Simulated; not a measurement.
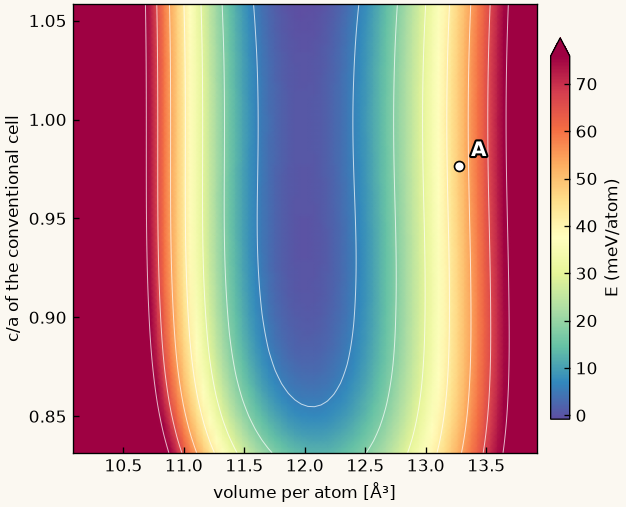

Cu (I4/mmm, No. 139; 1 atom in the cell). The energy is mapped over volume and the cell's shape. Coordinates scanned: (1) volume per atom; (2) c/a of the conventional cell. Nothing is relaxed (symmetry fixes all fractional coordinates). The grid has 7 × 7 points. Points are written as (first, second). Energies are in meV/atom, from the relaxed crystal. Level of theory: DFT PBE, scalar-relativistic, plane waves, PAW. Settings: cutoff 520 eV, k-mesh 24×24×24, gaussian smearing 0.15 eV, no spin polarisation.

The picture shows a smooth colour map with a few white contour lines, one colour for all values above the top of the scale, the point A. Between grid points the surface is interpolated.

> Is A at rest? If not, where is it pushed?

A, at (13.28 Å³, 0.977), is not a stationary point. The computed force is 68 meV/atom for each Å³ towards smaller values of volume per atom and 15 meV/atom for each unit towards smaller values of c/a of the conventional cell.

PAW datasets: the set soft_1.

Run time: the run behind this took 13 min on one thread of Arm Neoverse V1. Launch command: `dft run input.yaml --threads 1 --pin off --max-ram 2048MiB --backend cpu --events-out ev --progress --plain --runs-dir out`. The host was shared, and the program was a development build.
